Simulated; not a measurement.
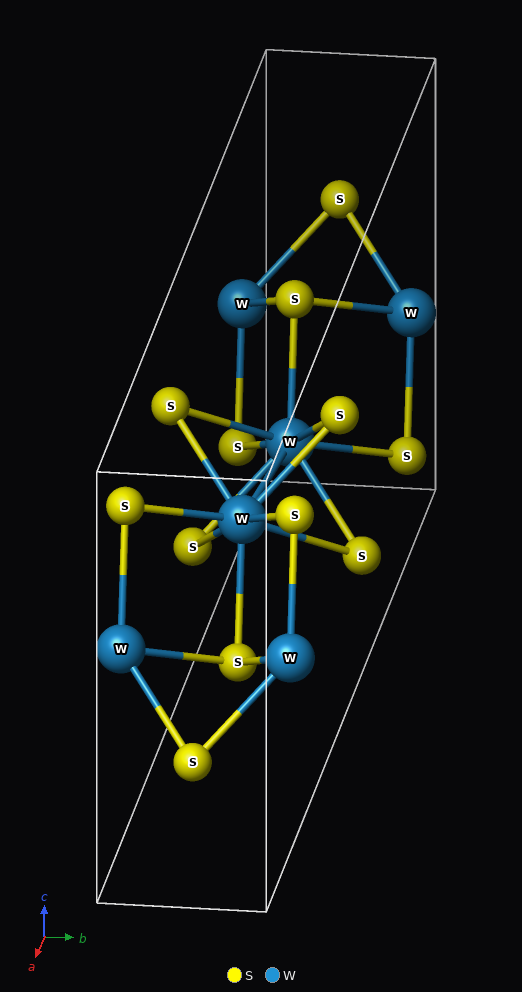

This ball-and-stick model is shown along [111]. Atoms at the boundary of the conventional unit cell (the box) are drawn once for each face, edge or corner they touch.

The box has a = 11.16 Å, b = 3.02 Å, c = 7.45 Å, α = 90.00°, β = 120.92°, γ = 90.00°.

Treated as bonds: S–W up to 3.05 Å, W–W up to 2.98 Å (cut-off distances).

Q: What is the formula unit?

A: WS$_{2}$. The cell holds 4 W, 8 S, counting shared atoms by their share.

Q: Which of the Bravais lattices applies?

A: Base-centred monoclinic.

The cell started as a structure as deposited in the Crystallography Open Database, with elements exchanged, so it need not be a known form of the compound. Atoms and cell were optimised with DFT PBEsol, scalar-relativistic, plane waves, PAW.

Run time: the PBEsol cell relaxation behind this (6 atoms in its input) took 8.4 min (wall time) on one thread of Arm Neoverse V2, with a peak memory of 0.97 GiB. The host was shared, so the time is rough. The program was a development build.
